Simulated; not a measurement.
# Geometry relaxation, with input and output: Mo₉S₁₆ (charge +1) (part 1 of 4)

The run: geometry relaxation of Mo₉S₁₆ (defect cell, 25 atoms in the cell, total charge +1). Method and program: DFT PBE+D3(BJ), scalar-relativistic, plane waves, PAW, spin-polarised.

The structure derives from a Materials Project entry. It belongs to a series of runs on one base structure; here: Mo interstitial, charge +1, atoms relaxed at the host's cell. Figures and captions count atoms from 1; the log counts them from 0 in places.

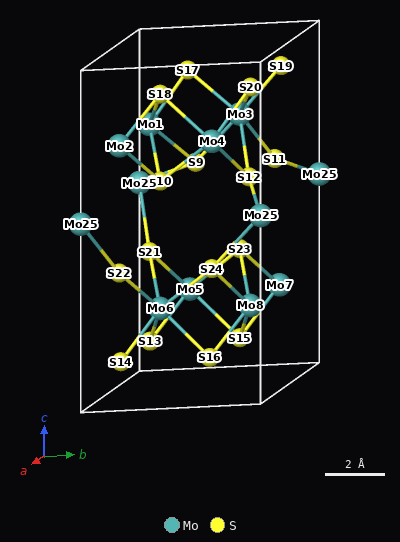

Figure 1. The input geometry (ball-and-stick view of the cell of the calculation, seen slightly off an axis; atoms are numbered from 1 in the order of the input). An atom can appear more than once, as a periodic image. Near neighbours in the periodic cell (some may lie outside the picture): Mo has 6 S at 2.22 to 2.68 Å; S has 4 Mo at 2.22 to 2.68 Å; S has 3 Mo at 2.35 to 2.43 Å.

Key numbers

| quantity | value |
| --- | --- |
| outcome | converged |
| electrons treated | 221 |
| free energy | −59078.1862 eV |
| Fermi energy | 13.059 eV |
| gap on the k-point mesh | none (metallic) |
| net moment of the cell | 2.78 μB |
| integrated absolute moment | 3.09 μB |
| final volume | 415.51 Å³ |
| largest force (length of the vector) at the end | 0.007 eV/Å |
| hardware | 4 threads of Arm Neoverse V2, 24 GiB of memory available, shared host |
| wall time | 6.1 min (CPU time 24 min) |
| peak memory | 1.6 GiB |

Remarks

The cell is charged and computed with a neutralising background, so its energy and pressure depend on the cell and aren't those of a real crystal.

Input file
```yaml
crystal:
  lattice:
    - [3.1492851962, -5.4547219672, 0.0]
    - [-6.2985703922, -1.0e-10, 0.0]
    - [0.0, 0.0, -12.0938541965]
  atoms:
    - { symbol: Mo, position: [0.3240444749, 0.1620222374, 0.7564755493] }
    - { symbol: Mo, position: [0.8379777626, 0.1620222374, 0.7564755493] }
    - { symbol: Mo, position: [0.3333333333, 0.6666666667, 0.7751753432] }
    - { symbol: Mo, position: [0.8379777626, 0.6759555251, 0.7564755493] }
    - { symbol: Mo, position: [0.1673740383, 0.3347480767, 0.2517697669] }
    - { symbol: Mo, position: [0.6666666667, 0.3333333333, 0.2557910877] }
    - { symbol: Mo, position: [0.1673740383, 0.8326259617, 0.2517697669] }
    - { symbol: Mo, position: [0.6652519233, 0.8326259617, 0.2517697669] }
    - { symbol: S, position: [0.1866222185, 0.373244437, 0.6237676714] }
    - { symbol: S, position: [0.6666666667, 0.3333333333, 0.628122619] }
    - { symbol: S, position: [0.1866222185, 0.8133777815, 0.6237676714] }
    - { symbol: S, position: [0.626755563, 0.8133777815, 0.6237676714] }
    - { symbol: S, position: [0.33714047, 0.168570235, 0.1241713047] }
    - { symbol: S, position: [0.831429765, 0.168570235, 0.1241713047] }
    - { symbol: S, position: [0.3333333333, 0.6666666667, 0.1213558101] }
    - { symbol: S, position: [0.831429765, 0.66285953, 0.1241713047] }
    - { symbol: S, position: [0.160463917, 0.3209278339, 0.8916381867] }
    - { symbol: S, position: [0.6666666667, 0.3333333333, 0.8821546899] }
    - { symbol: S, position: [0.160463917, 0.839536083, 0.8916381867] }
    - { symbol: S, position: [0.6790721661, 0.839536083, 0.8916381867] }
    - { symbol: S, position: [0.3234263457, 0.1617131729, 0.3843865146] }
    - { symbol: S, position: [0.8382868271, 0.1617131729, 0.3843865146] }
    - { symbol: S, position: [0.3333333333, 0.6666666667, 0.3818389711] }
    - { symbol: S, position: [0.8382868271, 0.6765736543, 0.3843865146] }
    - { symbol: Mo, position: [0.0, 0.0, 0.5512421907], spin: 2.0 }
  host:
    lattice:
      - [3.1492851961, 0.0, 0.0]
      - [-1.5746425981, 2.7273609836, 0.0]
      - [0.0, 0.0, 12.0938541965]
    atoms:
      - { symbol: Mo, position: [0.6666666667, 0.3333333333, 0.249781532] }
      - { symbol: Mo, position: [0.3333333333, 0.6666666667, 0.750218468] }
      - { symbol: S, position: [0.3333333333, 0.6666666667, 0.3792570582] }
      - { symbol: S, position: [0.6666666667, 0.3333333333, 0.8796933298] }
      - { symbol: S, position: [0.3333333333, 0.6666666667, 0.1203066702] }
      - { symbol: S, position: [0.6666666667, 0.3333333333, 0.6207429418] }
total_charge: 1
basis:
  ecutwfc: 420
  xc_grid: 2
kpoints:
  mp_grid: { grid: [3, 3, 2], shift: [0.0, 0.0, 0.5] }
hamiltonian:
  xc: pbe
  dispersion: d3bj
scf:
  occupations: { method: gaussian, width: 0.01 }
output:
  forces: true
  stress: false
  eigenvalues: true
  populations: true
  charged_corrections:
    defect_position: [0.0, 0.0, 0.69230769]
    epsilon: [[15.7257, 0.0, 0.0], [0.0, 15.7257, 0.0], [0.0, 0.0, 7.2029]]
  write_density: true
  write_potential: true
  elf: true
  volumetric_format: npy
magnetization:
  spin_polarized: true
relax:
  adjacent_minimum: "off"
  f_tol: 0.025
  max_steps: 45
```

Launched with:
```bash
dft run input.yaml --threads 4 --pin off --max-ram 10240MiB --backend cpu --events-out ev --progress --plain --runs-dir out
```

Output
```
Engine: dft, aarch64-unknown-linux-gnu
Pseudopotentials: kind: paw
Pseudopotential: Mo, paw, valence charge 14, recommended cutoff 420 eV (normal), Mo.paw
Pseudopotential: S, paw, valence charge 6, recommended cutoff 420 eV (normal), S.paw
Functional definition: PBE
  parameter kappa = 0.804
  parameter beta = 0.06672455060314922
  exchange = pbe_x(kappa = kappa, mu = beta*pi^2/3)
  correlation = pbe_c(beta = beta)
Crystal: 25 atoms, lattice volume = 415.508 Å³
Basis set: ecut = 420 eV, 8153 PW (Γ), exchange–correlation on 90×90×162 points (8 copies of the dense FFT grid, shifted against one another)
Bands: 137, of which v1, the nominal top of the filled ones, is band 111 counted from 1 (110 counted from 0)
Symmetry: 6 space group operations
Space group: P3m1 (ITA 156), of the structure as read, at distance tolerance 7.5e-5 Å
Magnetic group: BNS 156.49 (UNI 1279), of the structure as read, at distance tolerance 7.5e-5 Å
k-points: 4 of 18 (time reversal used)
Non-local potential: Mo, projectors of the file, l = 0: 3, l = 1: 2, l = 2: 2, l = 3: 1
Non-local potential: S, projectors of the file, l = 0: 2, l = 1: 2, l = 2: 2
PAW form: soft (Blöchl's): semilocal exchange-correlation on the pseudo side does not see the compensation charge
PAW one-centre angular grid: Mo, 590 points (default); XC on 64 Gauss nodes
PAW one-centre angular grid: S, 110 points (default); XC on 64 Gauss nodes
Initial density: superposition of atomic densities (chi_scale 0.1, normalization cell)
Starting moments: Σ|m| = 2 μB on 1 of 25 sites
Initial wavefunctions: pseudopotential atomic-orbital guess
Functional: x = pbe(κ = 0.804, μ = 0.2195149727645171), c = pbe(β = 0.06672455060314922)
SCF iter   1: F=—  HF=-59086.518638 eV  |F-HF|=—  |Δ(HF+E_count)|=         —  Δρ=4.07e-2 (↑3.88e-2 ↓4.07e-2)  dr2=3.59e1  dr2_m=1.04e-1  M=2.811 μB ∫|m|=2.846 μB  β_m=0.30  ethr=3.10e-3  ⟨swp⟩=5.9  Hψ=4110  notcnv=0  defer=12
Mixer restart at iter 1: flushing history
preconditioner: auto → Kerker (q_TF=auto, 2.456 Å⁻¹)  [metal: Δε(μ)=0.006 eV  Ē_g=8.375 eV  σ=0.010 eV  W_gap=0.34  n_scr=110 (ndim 8)  ℏωp=22.2 eV  f_vac=0.000  D(μ)=32.38/eV (n_scr^D=374)]
spin=Collinear: Kerker preconditioning applied to the charge; magnetization (m = ρ↑ − ρ↓) channel mixes plain (no charge-response kernel on spin).
SCF iter   2: F=—  HF=-59080.329426 eV  |F-HF|=—  |Δ(HF+E_count)|=    6.19e0  Δρ=2.36e-2 (↑2.22e-2 ↓2.36e-2)  dr2=1.04e1  dr2_m=6.65e-2  M=2.905 μB ∫|m|=2.949 μB  β_m=0.46  ethr=3.10e-3  ⟨swp⟩=2.0  Hψ=1726  notcnv=0  defer=157
SCF iter   3: F=—  HF=-59077.961976 eV  |F-HF|=—  |Δ(HF+E_count)|=    2.37e0  Δρ=8.73e-3 (↑8.73e-3 ↓8.66e-3)  dr2=2.66e0  dr2_m=1.67e-2  M=2.861 μB ∫|m|=2.939 μB  β_m=0.73  ethr=3.10e-3  ⟨swp⟩=2.1  Hψ=1646  notcnv=0  defer=157
SCF iter   4: F=—  HF=-59077.656361 eV  |F-HF|=—  |Δ(HF+E_count)|=   3.06e-1  Δρ=4.14e-3 (↑3.85e-3 ↓4.14e-3)  dr2=6.27e-1  dr2_m=2.29e-3  M=2.770 μB ∫|m|=2.894 μB  β_m=0.74  ethr=1.21e-3  ⟨swp⟩=3.0  Hψ=1708  notcnv=0  defer=161
SCF iter   5: F=—  HF=-59077.587279 eV  |F-HF|=—  |Δ(HF+E_count)|=   6.91e-2  Δρ=3.18e-3 (↑3.18e-3 ↓2.48e-3)  dr2=2.94e-1  dr2_m=4.39e-3  M=2.700 μB ∫|m|=2.847 μB  β_m=0.69  ethr=2.84e-4  ⟨swp⟩=2.2  Hψ=1442  notcnv=0  defer=162
SCF iter   6: F=—  HF=-59077.574355 eV  |F-HF|=—  |Δ(HF+E_count)|=         —  Δρ=2.33e-3 (↑2.33e-3 ↓2.03e-3)  dr2=4.94e-2  dr2_m=1.34e-2  M=2.306 μB ∫|m|=2.480 μB  β_m=0.69  ethr=1.33e-4  ⟨swp⟩=2.1  Hψ=1313  notcnv=0  defer=162
Mixer restart at iter 6: flushing history
SCF iter   7: F=—  HF=-59077.644220 eV  |F-HF|=—  |Δ(HF+E_count)|=   6.99e-2  Δρ=6.30e-3 (↑6.30e-3 ↓5.59e-3)  dr2=7.52e-2  dr2_m=1.20e-1  M=1.000 μB ∫|m|=1.307 μB  β_m=0.74  ethr=2.23e-5  ⟨swp⟩=2.5  Hψ=1726  notcnv=0  defer=162  recentre
SCF iter   8: F=—  HF=-59077.644577 eV  |F-HF|=—  |Δ(HF+E_count)|=   3.57e-4  Δρ=6.38e-3 (↑6.38e-3 ↓5.66e-3)  dr2=7.61e-2  dr2_m=1.23e-1  M=1.000 μB ∫|m|=1.310 μB  β_m=0.13  ethr=2.23e-5  ⟨swp⟩=1.0  Hψ=1096  notcnv=0  defer=162
SCF iter   9: F=-59077.604339 eV  HF=-59077.644064 eV  |F-HF|=3.97e-2  |Δ(HF+E_count)|=   5.13e-4  Δρ=4.83e-3 (↑4.83e-3 ↓4.25e-3)  dr2=5.68e-2  dr2_m=6.90e-2  M=1.000 μB ∫|m|=1.259 μB  β_m=0.44  ethr=2.23e-5  ⟨swp⟩=2.4  Hψ=1254  notcnv=0  defer=162
SCF iter  10: F=-59077.629517 eV  HF=-59077.645196 eV  |F-HF|=1.57e-2  |Δ(HF+E_count)|=   1.13e-3  Δρ=2.44e-3 (↑2.44e-3 ↓2.10e-3)  dr2=2.34e-2  dr2_m=1.69e-2  M=1.000 μB ∫|m|=1.181 μB  β_m=0.74  ethr=2.23e-5  ⟨swp⟩=2.6  Hψ=1808  notcnv=0  defer=162
SCF iter  11: F=-59077.644039 eV  HF=-59077.646601 eV  |F-HF|=2.56e-3  |Δ(HF+E_count)|=   1.40e-3  Δρ=1.01e-3 (↑1.01e-3 ↓9.69e-4)  dr2=3.54e-3  dr2_m=3.33e-3  M=1.000 μB ∫|m|=1.133 μB  β_m=0.87  ethr=1.06e-5  ⟨swp⟩=3.2  Hψ=1925  notcnv=0  defer=163
SCF iter  12: F=-59077.646333 eV  HF=-59077.646715 eV  |F-HF|=3.83e-4  |Δ(HF+E_count)|=   1.15e-4  Δρ=2.31e-4 (↑2.08e-4 ↓2.31e-4)  dr2=4.84e-4  dr2_m=1.60e-4  M=1.000 μB ∫|m|=1.113 μB  β_m=0.93  ethr=1.60e-6  ⟨swp⟩=2.4  Hψ=2009  notcnv=0  defer=163
SCF iter  13: F=-59077.505238 eV  HF=-59077.829108 eV  |F-HF|=3.24e-1  |Δ(HF+E_count)|=         —  Δρ=1.29e-2 (↑1.29e-2 ↓1.18e-2)  dr2=1.11e-1  dr2_m=5.20e-1  M=3.895 μB ∫|m|=3.915 μB  β_m=1.00  ethr=2.19e-7  ⟨swp⟩=2.0  Hψ=1756  notcnv=0  defer=163
Mixer restart at iter 13: flushing history
SCF iter  14: F=—  HF=-59077.576972 eV  |F-HF|=—  |Δ(HF+E_count)|=   2.52e-1  Δρ=2.39e-3 (↑2.39e-3 ↓1.75e-3)  dr2=4.94e-2  dr2_m=1.21e-2  M=4.111 μB ∫|m|=4.197 μB  β_m=0.93  ethr=2.26e-5  ⟨swp⟩=3.5  Hψ=2065  notcnv=0  defer=163
SCF iter  15: F=—  HF=-59077.584700 eV  |F-HF|=—  |Δ(HF+E_count)|=   7.73e-3  Δρ=2.07e-3 (↑2.07e-3 ↓1.79e-3)  dr2=2.17e-2  dr2_m=1.16e-2  M=4.479 μB ∫|m|=4.584 μB  β_m=0.66  ethr=2.23e-5  ⟨swp⟩=3.2  Hψ=1870  notcnv=0  defer=156
SCF iter  16: F=—  HF=-59077.584754 eV  |F-HF|=—  |Δ(HF+E_count)|=   5.48e-5  Δρ=4.43e-4 (↑4.43e-4 ↓4.28e-4)  dr2=5.08e-3  dr2_m=4.90e-4  M=4.549 μB ∫|m|=4.679 μB  β_m=0.89  ethr=9.84e-6  ⟨swp⟩=2.5  Hψ=1891  notcnv=0  defer=156
SCF iter  17: F=—  HF=-59077.584747 eV  |F-HF|=—  |Δ(HF+E_count)|=         —  Δρ=1.07e-4 (↑1.07e-4 ↓9.71e-5)  dr2=1.52e-3  dr2_m=7.51e-6  M=4.552 μB ∫|m|=4.692 μB  ethr=2.30e-6  ⟨swp⟩=2.0  Hψ=1683  notcnv=0  defer=156
Mixer restart at iter 17: flushing history
SCF iter  18: F=—  HF=-59077.646689 eV  |F-HF|=—  |Δ(HF+E_count)|=         —  Δρ=4.84e-5 (↑4.84e-5 ↓3.42e-5)  dr2=6.90e-5  dr2_m=1.67e-6  M=1.000 μB ∫|m|=1.106 μB  β_m=0.89  ethr=2.19e-7  ⟨swp⟩=4.1  Hψ=2099  notcnv=0  defer=155
SCF iter  19: F=—  HF=-59077.646715 eV  |F-HF|=—  |Δ(HF+E_count)|=   2.62e-5  Δρ=1.97e-5 (↑1.97e-5 ↓1.37e-5)  dr2=2.42e-5  dr2_m=1.38e-7  M=1.000 μB ∫|m|=1.106 μB  β_m=0.95  ethr=3.12e-8  ⟨swp⟩=2.8  Hψ=2012  notcnv=0  defer=149
SCF iter  20: F=—  HF=-59077.646711 eV  |F-HF|=—  |Δ(HF+E_count)|=   4.31e-6  Δρ=7.60e-6 (↑6.39e-6 ↓7.60e-6)  dr2=7.60e-6  dr2_m=2.29e-8  M=1.000 μB ∫|m|=1.105 μB  β_m=0.97  ethr=1.10e-8  ⟨swp⟩=2.0  Hψ=1258  notcnv=0  defer=149
SCF iter  21: F=-59077.646708 eV  HF=-59077.646710 eV  |F-HF|=2.28e-6  |Δ(HF+E_count)|=   2.19e-8  Δρ=5.51e-6 (↑4.30e-6 ↓5.51e-6)  dr2=2.52e-6  dr2_m=9.89e-9  M=1.000 μB ∫|m|=1.105 μB  ethr=3.44e-9  ⟨swp⟩=17.0  Hψ=9167  notcnv=0
at 1 of the mixer's solves, the last at iteration 8, it left a direction of its history that read negative out of its fit and stepped the other way along it
SCF 1 converged in 21 iterations: F = -59077.646708 eV  dr2 = 2.52e-6
  greatest PAW one-centre occupation: 0.998 electrons in one spin orbital (limit 2), on the Mo atom at site 24 (counted from 0), in its partial waves of l = 0
relax step   1: F+E_penalty+E_count = -59077.64670822 eV  Δ(F+E_penalty+E_count) = +0.000e0 eV  max|allowed force component| = 6.702e-1 eV/Å  Δτ_max = 0.0000 Å  (21 SCF iters, dr2 threshold 1.56e-5 eV, accepted)
Initial density: handed on by an earlier stage of this run
Starting moments: Σ|m| = 2 μB on 1 of 25 sites; this step starts from the density that it was given
Initial wavefunctions: those handed on with the density
iter 1 solved again at ethr=4.96e-5 eV; its pass at ethr=3.10e-3 eV (dr2=1.10e-1 eV) is discarded
SCF iter   1: F=—  HF=-59077.687280 eV  |F-HF|=—  |Δ(HF+E_count)|=         —  Δρ=3.15e-3 (↑3.15e-3 ↓2.71e-3)  dr2=1.07e-1  dr2_m=1.22e-2  M=0.999 μB ∫|m|=1.108 μB  β_m=0.65  ethr=4.96e-5  ⟨swp⟩=2.0  Hψ=3232  notcnv=0  defer=154
preconditioner: auto → Resta (q_TF=auto, 2.456 Å⁻¹)  ε∞=9.3  [insulator: Δε(μ)=0.043 eV  Ē_g=7.728 eV  σ=0.010 eV  W_gap=1.00  n_scr=110 (ndim 8)  ℏωp=22.2 eV  f_vac=0.008  D(μ)=0.31/eV (n_scr^D=0)  ε∞_Penn≈9.3]
spin=Collinear: Resta preconditioning applied to the charge; magnetization (m = ρ↑ − ρ↓) channel mixes plain (no charge-response kernel on spin).
SCF iter   2: F=—  HF=-59077.687767 eV  |F-HF|=—  |Δ(HF+E_count)|=   4.88e-4  Δρ=1.38e-3 (↑1.38e-3 ↓1.20e-3)  dr2=2.09e-2  dr2_m=2.29e-3  M=0.997 μB ∫|m|=1.107 μB  β_m=0.55  ethr=4.83e-5  ⟨swp⟩=2.5  Hψ=1488  notcnv=0  defer=154
SCF iter   3: F=—  HF=-59077.687620 eV  |F-HF|=—  |Δ(HF+E_count)|=   1.47e-4  Δρ=8.33e-4 (↑8.33e-4 ↓7.32e-4)  dr2=1.14e-2  dr2_m=6.84e-4  M=0.999 μB ∫|m|=1.112 μB  β_m=0.57  ethr=9.46e-6  ⟨swp⟩=2.0  Hψ=1491  notcnv=0  defer=154
SCF iter   4: F=—  HF=-59077.687163 eV  |F-HF|=—  |Δ(HF+E_count)|=   4.57e-4  Δρ=4.09e-4 (↑4.09e-4 ↓3.10e-4)  dr2=3.03e-3  dr2_m=1.46e-4  M=0.999 μB ∫|m|=1.115 μB  β_m=0.52  ethr=5.16e-6  ⟨swp⟩=2.0  Hψ=1474  notcnv=0  defer=154
SCF iter   5: F=—  HF=-59077.686949 eV  |F-HF|=—  |Δ(HF+E_count)|=   2.14e-4  Δρ=1.66e-4 (↑1.35e-4 ↓1.66e-4)  dr2=2.43e-4  dr2_m=5.60e-5  M=0.999 μB ∫|m|=1.117 μB  β_m=0.63  ethr=1.37e-6  ⟨swp⟩=2.0  Hψ=1275  notcnv=0  defer=154
SCF iter   6: F=—  HF=-59077.687150 eV  |F-HF|=—  |Δ(HF+E_count)|=   2.00e-4  Δρ=1.18e-4 (↑1.13e-4 ↓1.18e-4)  dr2=1.77e-4  dr2_m=3.43e-5  M=0.999 μB ∫|m|=1.120 μB  β_m=0.76  ethr=1.10e-7  ⟨swp⟩=2.0  Hψ=1835  notcnv=0  defer=154
SCF iter   7: F=—  HF=-59077.687308 eV  |F-HF|=—  |Δ(HF+E_count)|=   1.59e-4  Δρ=8.27e-5 (↑6.58e-5 ↓8.27e-5)  dr2=1.56e-4  dr2_m=9.29e-6  M=0.999 μB ∫|m|=1.123 μB  β_m=0.79  ethr=7.99e-8  ⟨swp⟩=2.0  Hψ=1917  notcnv=0  defer=154
SCF iter   8: F=—  HF=-59077.687321 eV  |F-HF|=—  |Δ(HF+E_count)|=   1.34e-5  Δρ=6.08e-5 (↑4.08e-5 ↓6.08e-5)  dr2=6.80e-5  dr2_m=3.90e-6  M=0.999 μB ∫|m|=1.124 μB  β_m=0.78  ethr=7.05e-8  ⟨swp⟩=2.0  Hψ=1555  notcnv=0  defer=154
SCF iter   9: F=—  HF=-59077.687319 eV  |F-HF|=—  |Δ(HF+E_count)|=   2.42e-6  Δρ=4.06e-5 (↑4.06e-5 ↓2.10e-5)  dr2=2.99e-5  dr2_m=1.56e-6  M=0.999 μB ∫|m|=1.125 μB  β_m=0.89  ethr=3.08e-8  ⟨swp⟩=2.0  Hψ=1383  notcnv=0  defer=154
SCF iter  10: F=—  HF=-59077.687322 eV  |F-HF|=—  |Δ(HF+E_count)|=   2.90e-6  Δρ=3.76e-5 (↑3.76e-5 ↓1.52e-5)  dr2=3.43e-5  dr2_m=7.72e-7  M=0.999 μB ∫|m|=1.127 μB  β_m=0.94  ethr=1.27e-8  ⟨swp⟩=15.8  Hψ=8942  notcnv=0
iter 11 did not close the SCF: its close was put off for a magnetic moment that had not settled (scf_convergence_deferred on its scf_iter line)
SCF iter  11: F=-59077.687307 eV  HF=-59077.687322 eV  |F-HF|=1.50e-5  |Δ(HF+E_count)|=   1.19e-7  Δρ=2.63e-5 (↑2.63e-5 ↓1.19e-5)  dr2=1.64e-5  dr2_m=2.98e-7  M=0.999 μB ∫|m|=1.127 μB  β_m=0.97  ethr=1.27e-8  ⟨swp⟩=8.0  Hψ=6997  notcnv=0
SCF iter  12: F=-59077.687320 eV  HF=-59077.687321 eV  |F-HF|=1.51e-6  |Δ(HF+E_count)|=   7.08e-7  Δρ=7.49e-6 (↑7.49e-6 ↓3.52e-6)  dr2=1.64e-6  dr2_m=3.67e-8  M=0.999 μB ∫|m|=1.128 μB  ethr=7.42e-9  ⟨swp⟩=8.8  Hψ=7340  notcnv=0
SCF 2 converged in 12 iterations: F = -59077.687320 eV  dr2 = 1.64e-6
[... from here on the iterations of each SCF are left out, up to the last one ...]
relax step   2: F+E_penalty+E_count = -59077.68731961 eV  Δ(F+E_penalty+E_count) = -4.061e-2 eV  max|allowed force component| = 1.616e-1 eV/Å  Δτ_max = 0.0619 Å  (12 SCF iters, dr2 threshold 2.81e-5 eV, accepted)
[... from here on the SCF iterations and repeated set-up lines of each step are left out, up to the last step ...]
SCF 3 converged in 15 iterations: F = -59077.695062 eV  dr2 = 2.70e-7
relax step   3: F+E_penalty+E_count = -59077.69506159 eV  Δ(F+E_penalty+E_count) = -7.742e-3 eV  max|allowed force component| = 1.491e-1 eV/Å  Δτ_max = 0.0211 Å  (15 SCF iters, dr2 threshold 1.63e-6 eV, accepted)
SCF 4 converged in 13 iterations: F = -59077.697080 eV  dr2 = 1.04e-7
relax step   4: F+E_penalty+E_count = -59077.69708028 eV  Δ(F+E_penalty+E_count) = -2.019e-3 eV  max|allowed force component| = 1.214e-1 eV/Å  Δτ_max = 0.0090 Å  (13 SCF iters, dr2 threshold 1.39e-6 eV, accepted)
SCF 5 converged in 11 iterations: F = -59077.698448 eV  dr2 = 1.65e-6
relax step   5: F+E_penalty+E_count = -59077.69844797 eV  Δ(F+E_penalty+E_count) = -1.368e-3 eV  max|allowed force component| = 1.512e-1 eV/Å  Δτ_max = 0.0105 Å  (11 SCF iters, dr2 threshold 9.78e-6 eV, accepted)
SCF 6 converged in 11 iterations: F = -59077.701059 eV  dr2 = 1.69e-7
relax step   6: F+E_penalty+E_count = -59077.70105862 eV  Δ(F+E_penalty+E_count) = -2.611e-3 eV  max|allowed force component| = 1.871e-1 eV/Å  Δτ_max = 0.0124 Å  (11 SCF iters, dr2 threshold 1.52e-5 eV, accepted)
SCF 7 converged in 11 iterations: F = -59077.707416 eV  dr2 = 6.93e-7
relax step   7: F+E_penalty+E_count = -59077.70741584 eV  Δ(F+E_penalty+E_count) = -6.357e-3 eV  max|allowed force component| = 2.671e-1 eV/Å  Δτ_max = 0.0172 Å  (11 SCF iters, dr2 threshold 3.50e-5 eV, accepted)
SCF 8 converged in 11 iterations: F = -59077.730271 eV  dr2 = 2.84e-5
relax step   8: F+E_penalty+E_count = -59077.73027135 eV  Δ(F+E_penalty+E_count) = -2.286e-2 eV  max|allowed force component| = 2.864e-1 eV/Å  Δτ_max = 0.0746 Å  (11 SCF iters, dr2 threshold 7.13e-5 eV, accepted)
SCF 9 converged in 14 iterations: F = -59077.917087 eV  dr2 = 2.19e-6
```
